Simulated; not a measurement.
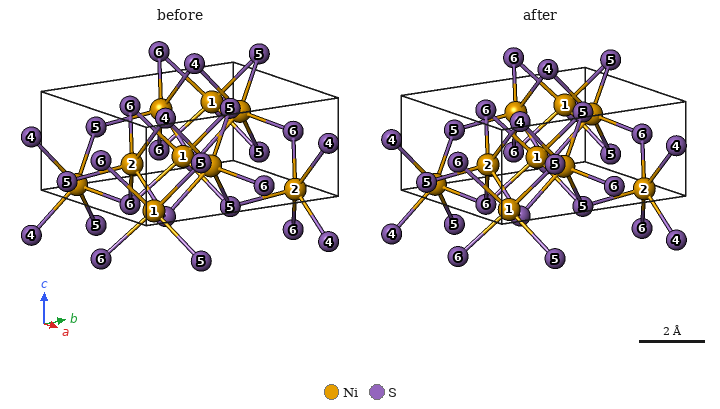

Left: solid NiS (set up in R3m). Right: the same structure after one change, at the same scale. A ball-and-stick model of the conventional cell (3 times the calculation's cell), seen slightly off an axis. Lengths and directions refer to the drawn axes.

All numbers below come from DFT PBEsol, scalar-relativistic, plane waves, PAW. (plane-wave cutoff 420 eV; k-point mesh 12 × 12 × 12; occupations gaussian; smearing width 0.1 eV; no spin polarisation)

> Which change leads from the left to the right?

The volume is changed by −12.0 %. The atoms are relaxed in that cell.

> What does the change do?

Energy change: +111 meV per atom. Pressure: 0.0 GPa before, 25.6 GPa after. The volume changes by −12.0 %, with a = b 9.409 → 9.012 Å (−4.2 %), c 3.094 → 2.968 Å (−4.1 %). The largest moves relative to the cell, 0.025 Å, are those of S atoms. By element the largest moves are S 0.025 Å, Ni 0.018 Å. Some distances before and after: Ni–S 2.210 → 2.096 Å, Ni–S 2.321 → 2.215 Å, Ni–S 2.232 → 2.171 Å. The space group stays R3m (No. 160).

Wall time of the runs with 6 atoms in the input: PBEsol fixed-volume relaxation, 71 s; PBEsol single point, 91 s. They ran on 2 threads of Intel Xeon 6975P-C (Granite Rapids). Each time covers all that its run computed. The hosts were shared, so the times are rough. The program was a development build.
